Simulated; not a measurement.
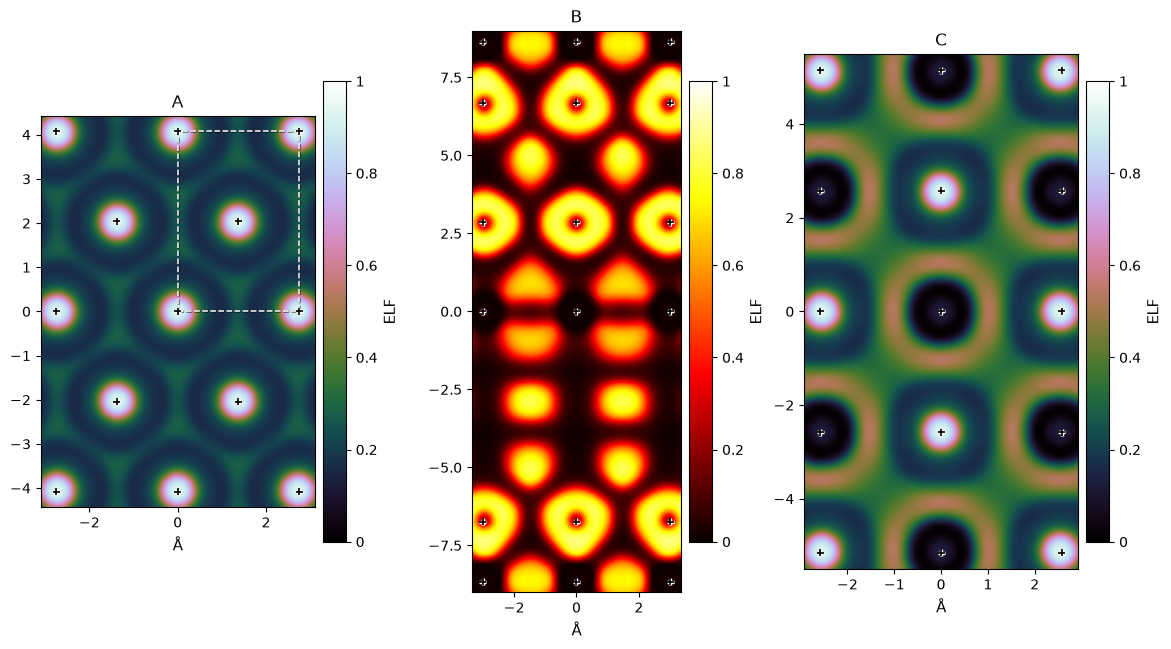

The ELF of 3 systems, each on a plane through atoms (crosses mark nuclei in the plane).

Level of theory: DFT r2SCAN, scalar-relativistic, plane waves, PAW.

System 1: AlCu$_{3}$, the (100) plane of the calculation cell. Space group Pm-3m; a cell that goes back to a database of computed crystals (as listed there, or changed since), not necessarily the ambient phase; computed without spin polarisation.

```yaml
crystal:
  lattice:
    - [-3.64182, 0.00000, 0.00000]
    - [0.00000, 3.64182, 3.64182]
    - [0.00000, 3.64182, -3.64182]
  atoms:
    - { symbol: Al, position: [0.00000, 0.50000, 0.50000] }
    - { symbol: Al, position: [0.00000, 0.00000, 0.00000] }
    - { symbol: Cu, position: [0.50000, 0.25000, 0.25000] }
    - { symbol: Cu, position: [0.50000, 0.75000, 0.75000] }
    - { symbol: Cu, position: [0.50000, 0.25000, 0.75000] }
    - { symbol: Cu, position: [0.50000, 0.75000, 0.25000] }
    - { symbol: Cu, position: [0.00000, 0.50000, 0.00000] }
    - { symbol: Cu, position: [0.00000, 0.00000, 0.50000] }
```

System 2: Cu, the (001) plane of the conventional cell. Space group Cmme; a cell that goes back to a database of computed crystals (as listed there, or changed since), not necessarily the ambient phase; not relaxed (largest force 0.6 eV/Å); computed without spin polarisation.

System 3: Al$_{2}$O$_{3}$, the (100) plane of the conventional cell. Space group R3m; a cell that goes back to a database of computed crystals (as listed there, or changed since), not necessarily the ambient phase.

**Which map belongs to which system?**

Panel A is system 2, Cu: the plane holds Cu. Cu–Cu (2.46 Å): the ELF is about 0.20 at the midpoint: no localised pair shows between them. Panel B is system 3, Al$_{2}$O$_{3}$: the plane holds Al and O. Al–O (1.92 Å): the ELF peaks at about 0.90 in the valence shell of O, 0.7 Å from its nucleus, and is about 0.80 at the midpoint. Panel C is system 1, AlCu$_{3}$: the plane holds Al and Cu. Al–Cu (2.58 Å): the ELF is about 0.40 at the midpoint.

Cost: 3 timed runs behind this (r2SCAN single point; inputs of 5 to 8 atoms) took 35 s to 2.2 min of wall time each, on 1 to 2 threads of Intel Xeon Platinum 8259CL (Skylake/Cascade Lake) or Intel Xeon Platinum 8488C (Sapphire Rapids). Launch command of the longest: `dft run input.yaml --threads 2 --pin off --max-ram 5120MiB --backend cpu --events-out ev --progress --plain --runs-dir out`. The hosts were shared, and the program was a development build.
